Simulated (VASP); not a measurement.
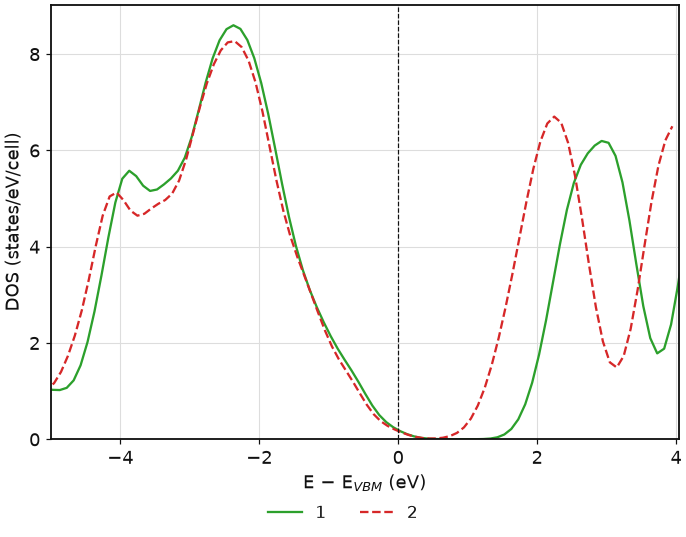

Total densities of states of GaSe, space group P6_3/mmc (No. 194), 8 atoms in the cell (a = 3.771 Å, c = 15.967 Å (hexagonal axes)), by two methods on the same cell. The DOS curves are built from the levels of the k mesh with Gaussians 0.55 eV wide, which also blur the band edges; ripples of that width can come from the mesh. Each is counted from its own valence-band top.

### Which curve is which? The methods: PBE, TB-mBJ.

1 is TB-mBJ; 2 is PBE. TB-mBJ gives a gap of 1.85 eV and PBE gives a gap of 0.85 eV.

Settings. TB-mBJ: VASP PAW PBE potentials, release 64 (Ga_d, Se), no spin polarisation, no spin-orbit coupling, 12×12×2 k mesh, 520 eV cutoff, Gaussian smearing of 0.03 eV (VASP). PBE: VASP PAW PBE potentials, release 64 (Ga_d, Se), no spin polarisation, no spin-orbit coupling, 12×12×2 k mesh, 520 eV cutoff, Gaussian smearing of 0.03 eV (VASP).

Gaps are the smallest over all k points computed. Spin-orbit coupling is left out, which matters for Se. The cell was derived from a database entry in an earlier step, so it needn't be the measured one. LDA, GGA and most meta-GGA functionals understate gaps. TB-mBJ: the PAW data sets were made with another functional. TB-mBJ: this is a model potential built to give gaps, with no total energy.

Wall time of the runs with 8 atoms in the input: PBE band structure, 4.9 min; TB-mBJ band structure, 8.1 min. They ran on 4 MPI ranks of Intel Xeon Platinum 8375C (Ice Lake). Launch command: `mpirun -np 4 vasp_std > vasp.out`. Each time covers all that its run computed. The hosts were shared with other jobs, which can slow a run.
